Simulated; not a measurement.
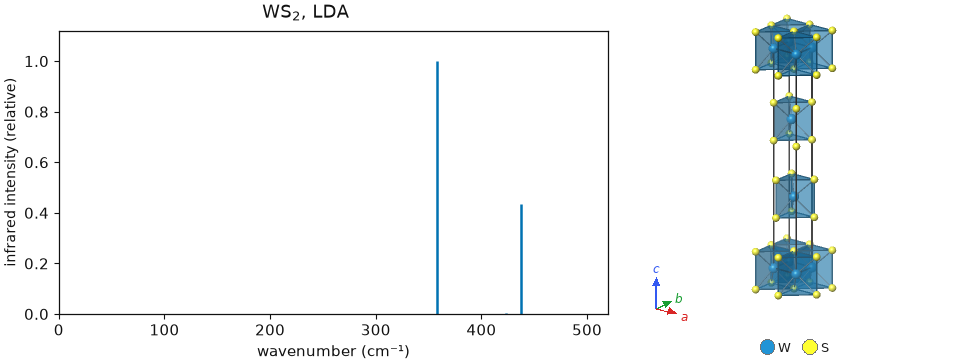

Caption: Infrared spectrum of the zone-centre phonons for WS₂, space group R3m (No. 160). The spectrum is scaled to its strongest line. These are zero-field (TO) frequencies; inactive modes don't show. The conventional cell is drawn beside the plot.

The strongest infrared line is at 358.0 cm⁻¹, followed by 437.5 (44 % of it).

How it was computed, with an electronic-structure code: infrared-active and silent optical phonons at the zone centre of an insulator with atoms at rest in the given cell, intensity summed over the level, zero macroscopic field, imaginary frequencies are negative, field response on a mesh refined by the program; PAW. Level: LDA, no spin polarisation.

wave cutoff 420 eV; k mesh 12×12×12; occupations fixed; pressure 0 GPa.

Structure:
```yaml
crystal:
  lattice:
    - [1.56502, 0.90356, 6.05787]
    - [-1.56502, 0.90356, 6.05787]
    - [0.00000, -1.80713, 6.05787]
  atoms:
    - { symbol: W, position: [0.00066, 0.00066, 0.00066] }
    - { symbol: S, position: [0.24818, 0.24818, 0.24818] }
    - { symbol: S, position: [0.41987, 0.41987, 0.41987] }
```

The LDA phonon run behind this took 13 min (wall time) on one thread of Arm Neoverse V2, with a peak memory of 1.7 GiB. Command: `dft run input.yaml --threads 1 --pin off --max-ram 3072MiB --backend cpu --events-out ev --progress --plain --runs-dir out`. The host was shared, and the program was a development build.
